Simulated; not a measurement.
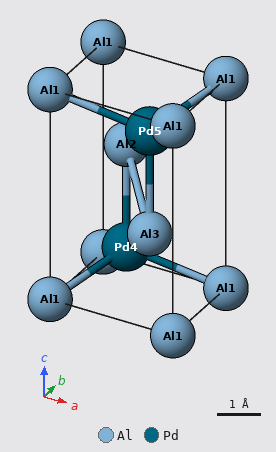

Starting structure of crystalline Al$_{3}$Pd$_{2}$ (a generated structure, set up in P-3m1). The picture is a ball-and-stick view of the cell of the calculation, seen slightly off an axis.

Case: Ni → Pd on all its sites, cell and atoms relaxed.

Method: DFT r2SCAN, scalar-relativistic, plane waves, PAW.

Input file:
```yaml
crystal:
  lattice:
    - [4.2347885706, 0.0, 0.0]
    - [-2.1173942853, 3.6674344818, 0.0]
    - [0.0, 0.0, 5.1203072885]
  atoms:
    - { symbol: Al, position: [0.0, 0.0, 0.0] }
    - { symbol: Al, position: [0.3333333333, 0.6666666667, 0.6468081596] }
    - { symbol: Al, position: [0.6666666667, 0.3333333333, 0.3531918404] }
    - { symbol: Pd, position: [0.3333333333, 0.6666666667, 0.157270761] }
    - { symbol: Pd, position: [0.6666666667, 0.3333333333, 0.842729239] }
basis:
  ecutwfc: 500
kpoints:
  mp_grid: { grid: [12, 12, 8] }
hamiltonian:
  xc: r2scan
scf:
  occupations: { method: gaussian, width: 0.1 }
output:
  forces: true
  stress: true
  eigenvalues: true
relax:
  adjacent_minimum: "off"
  f_tol: 0.01
  max_steps: 60
  cell: { stress_tol: 0.1 }
```

Command:
```bash
dft run input.yaml --threads 1 --pin off --max-ram 2560MiB --backend cpu --events-out ev --progress --plain --runs-dir out
```

Where does the relaxation end?

The energy falls by 4.8 meV per cell of the calculation in 2 accepted moves (3 points after the start). Largest force component: 0.06 eV/Å at the start, 0.002 eV/Å at the end. Pressure: 0.02 GPa at the start and −0.01 GPa at the end. At 1 point the geometry stayed and the basis and grid were re-selected for the new cell (energy shift of less than 0.05 meV per cell of the calculation at most each time). The largest moves relative to the cell, 0.005 Å, are those of Al2 and Al3. Al2 goes along −c. By element the largest moves are Al 0.005 Å, Pd 0.002 Å. The drawn cell changes at constant volume: a = b 4.235 → 4.218 Å (−0.4 %), c 5.120 → 5.158 Å (+0.7 %). Some distances before and after: Al2–Pd4 2.614 → 2.636 Å, Al2–Pd4 (another image) 2.507 → 2.522 Å, Al1–Pd4 2.574 → 2.566 Å, Al2–Al3 2.870 → 2.863 Å. The space group stays P-3m1 (No. 164). Cost: 4.4 min on 1 thread of Intel(R) Xeon(R) Processor @ 2.50GHz (Skylake/Cascade Lake), with other jobs on the host, peak memory 0.75 GiB.
